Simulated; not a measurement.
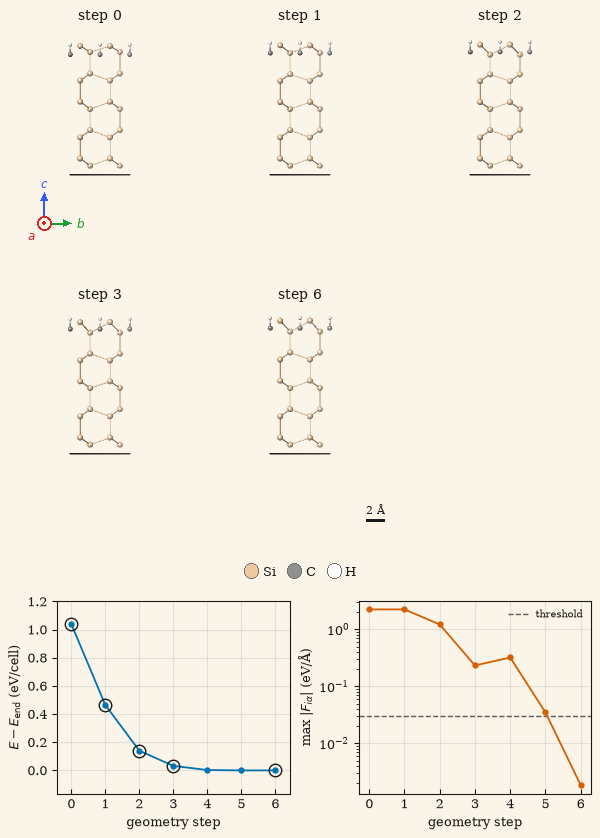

Frames of a constrained relaxation of a slab of composition Si$_{10}$HC (cut from the P6_3/mmc phase), marked on the history of the run. The picture is a ball-and-stick view of the 1 × 2 repeat of the cell, outlined in the plane, without the vacuum, seen along the a axis.

Case: CH put at a hollow Si-Si site. The slab is the (0 0 1) face of Si with CH on it. 5 atoms are held fixed.

Theory: DFT PBEsol, scalar-relativistic, plane waves, PAW.

Input file:
```yaml
crystal:
  lattice:
    - [3.8248883545, 0.0, 0.0]
    - [-1.9124441773, 3.3124504817, 0.0]
    - [0.0, 0.0, 33.545432599]
  atoms:
    - { symbol: Si, position: [0.3333333333, 0.6666666667, 0.2533876996] }
    - { symbol: Si, position: [0.6666666667, 0.3333333333, 0.2771414802] }
    - { symbol: Si, position: [0.6666666667, 0.3333333333, 0.3476524086] }
    - { symbol: Si, position: [0.3333333333, 0.6666666667, 0.371406189] }
    - { symbol: Si, position: [0.3333333333, 0.6666666667, 0.4419171174] }
    - { symbol: Si, position: [0.6666666667, 0.3333333333, 0.4657891345] }
    - { symbol: Si, position: [0.6666666667, 0.3333333333, 0.5364842437] }
    - { symbol: Si, position: [0.3333333333, 0.6666666667, 0.5597071144] }
    - { symbol: Si, position: [0.3333333333, 0.6666666667, 0.6312800744] }
    - { symbol: Si, position: [0.6666666667, 0.3333333333, 0.651191461] }
    - { symbol: C, position: [0.0, 0.0, 0.6225735561], spin: 1.0 }
    - { symbol: H, position: [0.0, 0.0, 0.6553649055] }
basis:
  ecutwfc: 420
kpoints:
  mp_grid: { grid: [9, 9, 1] }
hamiltonian:
  xc: pbesol
scf:
  occupations: { method: gaussian, width: 0.05 }
output:
  forces: true
  eigenvalues: true
  populations: true
  write_density: true
  write_potential: true
  elf: true
  volumetric_format: npy
magnetization:
  spin_polarized: true
relax:
  adjacent_minimum: "off"
  f_tol: 0.03
  max_steps: 70
  constraints: [{ sites: [0, 1, 2, 3, 4] }]
efield:
  axis: 3
  dipole_correction: true
  ramp_width: 0.04
```

Command:
```bash
dft run input.yaml --threads 1 --pin off --max-ram 2560MiB --backend cpu --events-out ev --progress --plain --runs-dir out
```

Describe the path.

After 6 geometry steps the energy has fallen by 1.040 eV per cell of the calculation. The largest force component left free by the constraints goes from 2.2 to 0.0019 eV/Å. H12 moves most: 0.62 Å along the normal (+c). Largest moves by element: H 0.62 Å, C 0.60 Å, Si 0.47 Å. The cell stays as it was. Some distances before and after: Si9–Si10 2.307 → 2.516 Å, Si8–Si9 2.401 → 2.334 Å, C11–H12 1.100 → 1.130 Å. Bond angles that change, for instance: Si10–Si9–Si10 112.0° → 98.9°, Si8–Si9–Si10 106.8° → 118.6°. From step 0 to 1: H12 moves most (0.19 Å), energy −0.575 eV per cell of the calculation. From step 1 to 2: Si9 moves most (0.19 Å), energy −0.325 eV per cell of the calculation. From step 2 to 3: C and H atoms move most (0.20 Å), energy −0.108 eV per cell of the calculation. From step 3 to 6: Si10 moves most (0.17 Å), energy −32.1 meV per cell of the calculation.

Limits of the set-up: the periodic images lie only 3.8 Å apart, so the values are limited by the cell's size.

Timing: the PBEsol relaxation behind this (12 atoms in its input) needed 7.6 min of wall time on one thread of Arm Neoverse V2, with a peak memory of 0.77 GiB. The host was shared, and the program was a development build.
